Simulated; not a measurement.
System: Ti (space group Fm-3m).

Method: plane-wave DFT, no spin polarisation; energies at scaled volumes of the given cell, shape and fractions fixed, counted from the fit's minimum, third-order Birch-Murnaghan fit. All runs: no spin polarisation.

occupations Fermi–Dirac; smearing width 0.05 eV; potentials built-in PAW.

Settings that differ: HSE06: density cutoff 1680 eV, wave cutoff 420 eV, k mesh 6×6×6; LDA: density cutoff 1680 eV, wave cutoff 420 eV, k mesh 11×11×11; PBE0: density cutoff 1680 eV, wave cutoff 420 eV, k mesh 6×6×6; r2SCAN: density cutoff 2000 eV, wave cutoff 500 eV, k mesh 11×11×11.

What does the calculation give for the energy against volume, with one curve for each functional? The cases: HSE06; LDA; PBE0; r2SCAN.

The fitted equilibrium volumes, smallest first, are LDA 15.992, PBE0 17.217, HSE06 17.282, r2SCAN 17.351 Å³/atom. The fitted bulk moduli, smallest first, are r2SCAN 110.1, HSE06 123.4, LDA 123.4, PBE0 128.3 GPa.

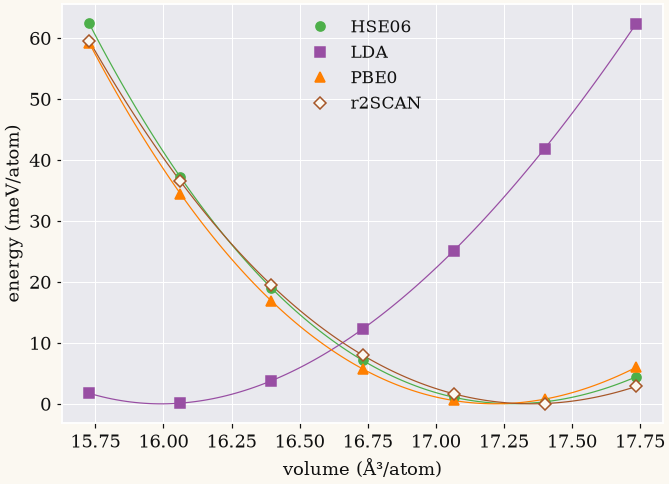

Limits of the calculation: coarse k mesh (HSE06, PBE0).

Time and hardware: 32 timed runs behind this needed 0.59 to 77 s of wall time each (median 7.4 s), on 2 threads of various AMD EPYC and Arm Neoverse processors, plus one NVIDIA H100 GPU for 7 of the runs. The hosts were shared, and the program was a development build.
